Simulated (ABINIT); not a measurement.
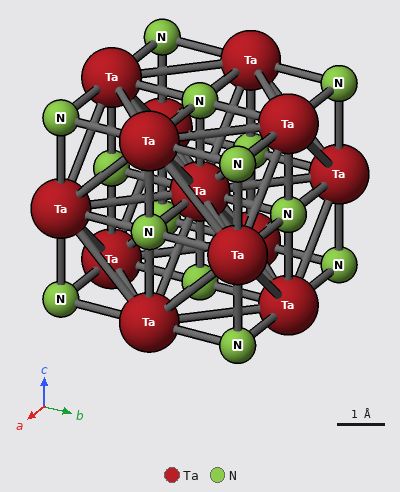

The starting structure (ball-and-stick view of the cell 4 times as large as that of the calculation, set on its symmetry axes, seen at an oblique angle). An atom can appear more than once, as a periodic image. Near neighbours in the periodic cell (some may lie outside the picture): Ta has 6 N at 2.21 Å and 12 Ta at 3.13 Å; N has 6 Ta at 2.21 Å.

Geometry relaxation of TaN (part 1 of 2)

The run: geometry relaxation of TaN (Fm-3m, 2 atoms in the cell). Method and program: Kohn-Sham DFT of a periodic cell, LDA, PseudoDojo NC SR LDA v0.4.1 standard, no spin polarisation (ABINIT 10.8.3).

The structure derives from a Materials Project entry.

What the program printed
```
.Version 10.8.3 of ABINIT
 Symmetries : space group Fm -3 m (#225); Bravais cF (face-center cubic)
================================================================================
 Values of the parameters that define the memory need of the present run
     intxc =       0    ionmov =       2      iscf =       7    lmnmax =       8
     lnmax =       8     mgfft =      40  mpssoang =       4    mqgrid =    3001
     natom =       2  nloc_mem =       1    nspden =       1   nspinor =       1
    nsppol =       1      nsym =      48    n1xccc =    2501    ntypat =       2
    occopt =       3   xclevel =       1
       mpw =        2413          nfft =       64000          nkpt =          29
================================================================================
================================================================================

--------------------------------------------------------------------------------
------------- Echo of variables that govern the present computation ------------
--------------------------------------------------------------------------------
 -outvars: echo values of preprocessed input variables --------
            acell      1.8897261259E+00  1.8897261259E+00  1.8897261259E+00 Bohr
              amu      1.80947900E+02  1.40067400E+01
          chkprim           0
      chksymtnons           0
          dilatmx      1.08000000E+00
             ecut      4.20000000E+01 Hartree
           ecutsm      5.00000000E-01 Hartree
           ionmov           2
              ixc           7
         kptrlatt        8    0    0      0    8    0      0    0    8
          kptrlen      4.72776668E+01
            natom           2
            nband          13
            ngfft          40      40      40
             nkpt          29
            nstep          80
             nsym          48
            ntime          50
           ntypat           2
           occopt           3
          optcell           2
           prtden           0
        prtebands           0
           prteig           0
            prtwf           0
            rprim      0.0000000000E+00  2.2113230000E+00  2.2113230000E+00
                       2.2113230000E+00  0.0000000000E+00  2.2113230000E+00
                       2.2113230000E+00  2.2113230000E+00  0.0000000000E+00
          spgroup         225
           tolmxf      2.00000000E-05
           tolsym      1.00000000E-06
           tolvrs      1.00000000E-12
           tsmear      1.83747000E-03 Hartree
            typat      1  2
           xangst      2.2113230000E+00  2.2113230000E+00  2.2113230000E+00
                       0.0000000000E+00  0.0000000000E+00  0.0000000000E+00
            xcart      4.1787948459E+00  4.1787948459E+00  4.1787948459E+00
                       0.0000000000E+00  0.0000000000E+00  0.0000000000E+00
             xred      5.0000000000E-01  5.0000000000E-01  5.0000000000E-01
                       0.0000000000E+00  0.0000000000E+00  0.0000000000E+00
            znucl       73.00000    7.00000

================================================================================

 chkinp: Checking input parameters for consistency.

================================================================================
== DATASET  1 ==================================================================

--- !DatasetInfo
iteration_state: {dtset: 1, }
dimensions: {natom: 2, nkpt: 29, mband: 13, nsppol: 1, nspinor: 1, nspden: 1, mpw: 2413, }
cutoff_energies: {ecut:  42.0, pawecutdg:  -1.0, }
electrons: {nelect:   1.80000000E+01, charge:   0.00000000E+00, occopt:   3.00000000E+00, tsmear:   1.83747000E-03, }
meta: {optdriver: 0, ionmov: 2, optcell: 2, iscf: 7, paral_kgb: 0, }
...

 Exchange-correlation functional for the present dataset will be:
  LDA: Perdew-Wang 92 LSD fit to Ceperley-Alder data - ixc=7
  J.P.Perdew and Y.Wang, PRB 45, 13244 (1992)

 Real(R)+Recip(G) space primitive vectors, cartesian coordinates (Bohr,Bohr^-1):
 R(1)=  0.0000000  4.1787948  4.1787948  G(1)= -0.1196517  0.1196517  0.1196517
 R(2)=  4.1787948  0.0000000  4.1787948  G(2)=  0.1196517 -0.1196517  0.1196517
 R(3)=  4.1787948  4.1787948  0.0000000  G(3)=  0.1196517  0.1196517 -0.1196517
 Unit cell volume ucvol=  1.4594296E+02 bohr^3
 Angles (23,13,12)=  6.00000000E+01  6.00000000E+01  6.00000000E+01 degrees

 getcut: wavevector=  0.0000  0.0000  0.0000  ngfft=  40  40  40
         ecut(hartree)=     48.989   => boxcut(ratio)=   2.14823

--- Pseudopotential description ------------------------------------------------
- pspini: atom type   1  psp file is ./Ta.upf
  73.00000  13.00000  180309                  znucl, zion, pspdat
12 -1012 3 -1 1432                            pspcod,pspxc,lmax,lloc,mmax
     nproj     2     2     2     2

- pspini: atom type   2  psp file is ./N.upf
   7.00000   5.00000  180309                  znucl, zion, pspdat
12 -1012 1 -1 1058                            pspcod,pspxc,lmax,lloc,mmax
     nproj     2     2     0     0

   4.85291436E+02                                ecore*ucvol(ha*bohr**3)
--------------------------------------------------------------------------------

================================================================================

=== [ionmov= 2] Broyden-Fletcher-Goldfarb-Shanno method (forces)
================================================================================

--- Iteration: ( 1/50) Internal Cycle: (1/1)
--------------------------------------------------------------------------------

---SELF-CONSISTENT-FIELD CONVERGENCE--------------------------------------------

--- !BeginCycle
iteration_state: {dtset: 1, itime: 1, icycle: 1, }
solver: {iscf: 7, nstep: 80, nline: 4, wfoptalg: 0, }
tolerances: {tolvrs: 1.00E-12, }
...

     iter   Etot(hartree)      deltaE(h)  residm     vres2
 ETOT  1  -75.430198683610    -7.543E+01 2.640E-01 1.097E+03
 ETOT  2  -75.281847323083     1.484E-01 3.591E-01 2.239E+03
 ETOT  3  -75.606768555383    -3.249E-01 9.046E-03 1.536E+01
 ETOT  4  -75.608897197453    -2.129E-03 3.201E-03 3.247E+00
 ETOT  5  -75.609312312302    -4.151E-04 3.118E-04 1.701E-01
 ETOT  6  -75.609335050676    -2.274E-05 2.105E-04 1.098E-03
 ETOT  7  -75.609335206972    -1.563E-07 4.643E-05 1.929E-06
 ETOT  8  -75.609335207679    -7.071E-10 1.152E-04 3.163E-07
 ETOT  9  -75.609335207771    -9.187E-11 2.005E-05 1.940E-08
 ETOT 10  -75.609335207776    -5.329E-12 4.869E-05 3.889E-11
 ETOT 11  -75.609335207777    -9.095E-13 8.344E-06 4.954E-13

 At SCF step   11       vres2   =  4.95E-13 < tolvrs=  1.00E-12 =>converged.

 Cartesian components of stress tensor (hartree/bohr^3)
  sigma(1 1)=  6.54461751E-04  sigma(3 2)=  0.00000000E+00
  sigma(2 2)=  6.54461751E-04  sigma(3 1)=  0.00000000E+00
  sigma(3 3)=  6.54461751E-04  sigma(2 1)=  0.00000000E+00

--- !ResultsGS
iteration_state: {dtset: 1, itime: 1, icycle: 1, }
comment   : Summary of ground state results
lattice_vectors:
- [  0.0000000,   4.1787948,   4.1787948, ]
- [  4.1787948,   0.0000000,   4.1787948, ]
- [  4.1787948,   4.1787948,   0.0000000, ]
lattice_lengths: [   5.90971,    5.90971,    5.90971, ]
lattice_angles: [ 60.000,  60.000,  60.000, ] # degrees, (23, 13, 12)
lattice_volume:   1.4594296E+02
convergence: {deltae: -9.095E-13, res2:  4.954E-13, residm:  8.344E-06, diffor: null, }
etotal    :  -7.56093352E+01
entropy   :   0.00000000E+00
fermie    :   5.80239930E-01
cartesian_stress_tensor: # hartree/bohr^3
- [  6.54461751E-04,   0.00000000E+00,   0.00000000E+00, ]
- [  0.00000000E+00,   6.54461751E-04,   0.00000000E+00, ]
- [  0.00000000E+00,   0.00000000E+00,   6.54461751E-04, ]
pressure_GPa:  -1.9255E+01
xred      :
- [  5.0000E-01,   5.0000E-01,   5.0000E-01, Ta]
- [  0.0000E+00,   0.0000E+00,   0.0000E+00,  N]
cartesian_forces: # hartree/bohr
- [ -0.00000000E+00,  -0.00000000E+00,  -0.00000000E+00, ]
- [ -0.00000000E+00,  -0.00000000E+00,  -0.00000000E+00, ]
force_length_stats: {min:   0.00000000E+00, max:   0.00000000E+00, mean:   0.00000000E+00, }
...

 Integrated electronic density in atomic spheres:
 ------------------------------------------------
 Atom  Sphere_radius  Integrated_density
    1        2.00000          9.28478841
    2        2.00000          5.31669427

---OUTPUT-----------------------------------------------------------------------

 Cartesian coordinates (xcart) [bohr]
  4.17879484592078E+00  4.17879484592078E+00  4.17879484592078E+00
  0.00000000000000E+00  0.00000000000000E+00  0.00000000000000E+00
 Reduced coordinates (xred)
  5.00000000000000E-01  5.00000000000000E-01  5.00000000000000E-01
  0.00000000000000E+00  0.00000000000000E+00  0.00000000000000E+00
 Cartesian forces (fcart) [Ha/bohr]; max,rms= 0.00000E+00 0.00000E+00 (free atoms)
 -0.00000000000000E+00 -0.00000000000000E+00 -0.00000000000000E+00
 -0.00000000000000E+00 -0.00000000000000E+00 -0.00000000000000E+00
 Gradient of E wrt nuclear positions in reduced coordinates (gred)
  0.00000000000000E+00  0.00000000000000E+00  0.00000000000000E+00
  0.00000000000000E+00  0.00000000000000E+00  0.00000000000000E+00
 Scale of Primitive Cell (acell) [bohr]
  1.88972612590778E+00  1.88972612590778E+00  1.88972612590778E+00
 Real space primitive translations (rprimd) [bohr]
  0.00000000000000E+00  4.17879484592078E+00  4.17879484592078E+00
  4.17879484592078E+00  0.00000000000000E+00  4.17879484592078E+00
  4.17879484592078E+00  4.17879484592078E+00  0.00000000000000E+00
 Unitary Cell Volume (ucvol) [Bohr^3]=  1.45942958817797E+02
 Angles (23,13,12)= [degrees]
  6.00000000000000E+01  6.00000000000000E+01  6.00000000000000E+01
 Lengths [Bohr]
  5.90970834547595E+00  5.90970834547595E+00  5.90970834547595E+00
 Stress tensor in cartesian coordinates (strten) [Ha/bohr^3]
  6.54461751438615E-04  0.00000000000000E+00  0.00000000000000E+00
  0.00000000000000E+00  6.54461751438622E-04  0.00000000000000E+00
  0.00000000000000E+00  0.00000000000000E+00  6.54461751438601E-04
 Total energy (etotal) [Ha]= -7.56093352077770E+01

--- Iteration: ( 2/50) Internal Cycle: (1/1)
--------------------------------------------------------------------------------

---SELF-CONSISTENT-FIELD CONVERGENCE--------------------------------------------

--- !BeginCycle
iteration_state: {dtset: 1, itime: 2, icycle: 1, }
solver: {iscf: 7, nstep: 80, nline: 4, wfoptalg: 0, }
tolerances: {tolvrs: 1.00E-12, }
...

     iter   Etot(hartree)      deltaE(h)  residm     vres2
 ETOT  1  -75.606886488252    -7.561E+01 4.585E-03 6.031E+01
 ETOT  2  -75.611816738604    -4.930E-03 1.492E-04 2.047E+00
 ETOT  3  -75.611815019519     1.719E-06 1.723E-04 2.526E+00
 ETOT  4  -75.612169045504    -3.540E-04 2.290E-05 1.274E-02
 ETOT  5  -75.612170200574    -1.155E-06 9.125E-06 8.112E-05
 ETOT  6  -75.612170209456    -8.882E-09 2.371E-06 7.275E-08
 ETOT  7  -75.612170209471    -1.532E-11 3.525E-06 4.095E-10
 ETOT  8  -75.612170209470     1.307E-12 1.191E-06 1.409E-11
 ETOT  9  -75.612170209471    -1.634E-12 2.037E-06 2.076E-13

 At SCF step    9       vres2   =  2.08E-13 < tolvrs=  1.00E-12 =>converged.

 Cartesian components of stress tensor (hartree/bohr^3)
  sigma(1 1)= -1.87581084E-05  sigma(3 2)=  0.00000000E+00
  sigma(2 2)= -1.87581084E-05  sigma(3 1)=  0.00000000E+00
  sigma(3 3)= -1.87581084E-05  sigma(2 1)=  0.00000000E+00

--- !ResultsGS
iteration_state: {dtset: 1, itime: 2, icycle: 1, }
comment   : Summary of ground state results
lattice_vectors:
- [  0.0000000,   4.0967490,   4.0967490, ]
- [  4.0967490,   0.0000000,   4.0967490, ]
- [  4.0967490,   4.0967490,   0.0000000, ]
lattice_lengths: [   5.79368,    5.79368,    5.79368, ]
lattice_angles: [ 60.000,  60.000,  60.000, ] # degrees, (23, 13, 12)
lattice_volume:   1.3751436E+02
convergence: {deltae: -1.634E-12, res2:  2.076E-13, residm:  2.037E-06, diffor: null, }
etotal    :  -7.56121702E+01
entropy   :   0.00000000E+00
fermie    :   6.20146526E-01
cartesian_stress_tensor: # hartree/bohr^3
- [ -1.87581084E-05,   0.00000000E+00,   0.00000000E+00, ]
- [  0.00000000E+00,  -1.87581084E-05,   0.00000000E+00, ]
- [  0.00000000E+00,   0.00000000E+00,  -1.87581084E-05, ]
pressure_GPa:   5.5188E-01
xred      :
- [  5.0000E-01,   5.0000E-01,   5.0000E-01, Ta]
- [  0.0000E+00,   0.0000E+00,   0.0000E+00,  N]
cartesian_forces: # hartree/bohr
- [ -0.00000000E+00,  -0.00000000E+00,  -0.00000000E+00, ]
- [ -0.00000000E+00,  -0.00000000E+00,  -0.00000000E+00, ]
force_length_stats: {min:   0.00000000E+00, max:   0.00000000E+00, mean:   0.00000000E+00, }
...

 Integrated electronic density in atomic spheres:
 ------------------------------------------------
 Atom  Sphere_radius  Integrated_density
    1        2.00000          9.32692845
    2        2.00000          5.41632396

---OUTPUT-----------------------------------------------------------------------

 Cartesian coordinates (xcart) [bohr]
  4.09674900410786E+00  4.09674900410786E+00  4.09674900410786E+00
  0.00000000000000E+00  0.00000000000000E+00  0.00000000000000E+00
 Reduced coordinates (xred)
  5.00000000000000E-01  5.00000000000000E-01  5.00000000000000E-01
  0.00000000000000E+00  0.00000000000000E+00  0.00000000000000E+00
 Cartesian forces (fcart) [Ha/bohr]; max,rms= 0.00000E+00 0.00000E+00 (free atoms)
 -0.00000000000000E+00 -0.00000000000000E+00 -0.00000000000000E+00
 -0.00000000000000E+00 -0.00000000000000E+00 -0.00000000000000E+00
 Gradient of E wrt nuclear positions in reduced coordinates (gred)
  0.00000000000000E+00  0.00000000000000E+00  0.00000000000000E+00
  0.00000000000000E+00  0.00000000000000E+00  0.00000000000000E+00
 Scale of Primitive Cell (acell) [bohr]
  5.79367800324780E+00  5.79367800324780E+00  5.79367800324780E+00
 Real space primitive translations (rprimd) [bohr]
  0.00000000000000E+00  4.09674900410786E+00  4.09674900410786E+00
  4.09674900410786E+00  0.00000000000000E+00  4.09674900410786E+00
  4.09674900410786E+00  4.09674900410786E+00  0.00000000000000E+00
 Unitary Cell Volume (ucvol) [Bohr^3]=  1.37514364482366E+02
 Angles (23,13,12)= [degrees]
  6.00000000000000E+01  6.00000000000000E+01  6.00000000000000E+01
 Lengths [Bohr]
  5.79367800324780E+00  5.79367800324780E+00  5.79367800324780E+00
 Stress tensor in cartesian coordinates (strten) [Ha/bohr^3]
 -1.87581084481053E-05  0.00000000000000E+00  0.00000000000000E+00
  0.00000000000000E+00 -1.87581084481088E-05  0.00000000000000E+00
  0.00000000000000E+00  0.00000000000000E+00 -1.87581084481123E-05
 Total energy (etotal) [Ha]= -7.56121702094713E+01

 Difference of energy with previous step (new-old):
           Absolute (Ha)=-2.83500E-03
           Relative     =-3.74947E-05

--- Iteration: ( 3/50) Internal Cycle: (1/1)
--------------------------------------------------------------------------------

---SELF-CONSISTENT-FIELD CONVERGENCE--------------------------------------------

--- !BeginCycle
iteration_state: {dtset: 1, itime: 3, icycle: 1, }
solver: {iscf: 7, nstep: 80, nline: 4, wfoptalg: 0, }
tolerances: {tolvrs: 1.00E-12, }
...
```

Hardware: one thread of AMD EPYC 7R43 (Zen 3). Launch command: `abinit run.abi > log 2>&1`.
